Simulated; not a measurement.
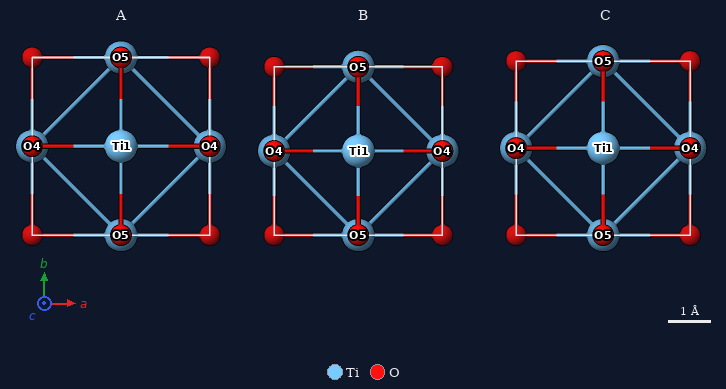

3 geometries from one relaxation of crystalline TiO (set up in Pm-3m) (coarse preliminary run), in shuffled order. A ball-and-stick model of the cell of the calculation, seen along the c axis.

Computed with DFT r2SCAN+U, scalar-relativistic, plane waves, PAW. (plane-wave cutoff 500 eV; k-point mesh 6 × 6 × 6; occupations gaussian; smearing width 0.1 eV; U Ti 4.0 eV; collinear spin; cell and atoms relaxed; force threshold 0.05 eV/Å; at most 80 steps)

### Order the frames from highest to lowest energy.

B, C, A. They are steps 0, 1, 4, at +0.571 eV per cell of the calculation, +88.3 meV per cell of the calculation relative to the last. No atom moves by more than 0.005 Å relative to the cell. Cell: a = b 4.087 → 4.314 Å (+5.6 %), c 4.087 → 4.011 Å (−1.9 %). Volume +9.4 %. Some distances before and after: Ti–Ti 2.890 → 3.051 Å, O–Ti 2.043 → 2.157 Å, Ti–Ti 2.890 → 2.945 Å, O–Ti 2.043 → 2.005 Å. The space group (tolerance 0.01 Å) goes from Pm-3m (No. 221) to P4/mmm (No. 123). The energy falls by 0.571 eV per cell of the calculation in 3 accepted moves (4 points after the start). All forces vanish by symmetry, so only the cell relaxes. The pressure goes from 16.29 to 0.06 GPa. At 1 point the geometry stayed and the basis and grid were re-selected for the new cell (energy shift of 5.0 meV per cell of the calculation at most each time). The run may lie on a higher electronic state than the lowest, so the end point isn't shown to be the ground-state structure.

Cost: a run of the r2SCAN+U cell relaxation behind this (6 atoms in its input) took 1.8 min on 2 threads of Arm Neoverse V1, with a peak memory of 0.75 GiB. Launch command: `dft run input.yaml --threads 2 --pin off --max-ram 5120MiB --backend cpu --events-out ev --progress --plain --runs-dir out`. The host was shared, so the time is rough. The program was a development build.
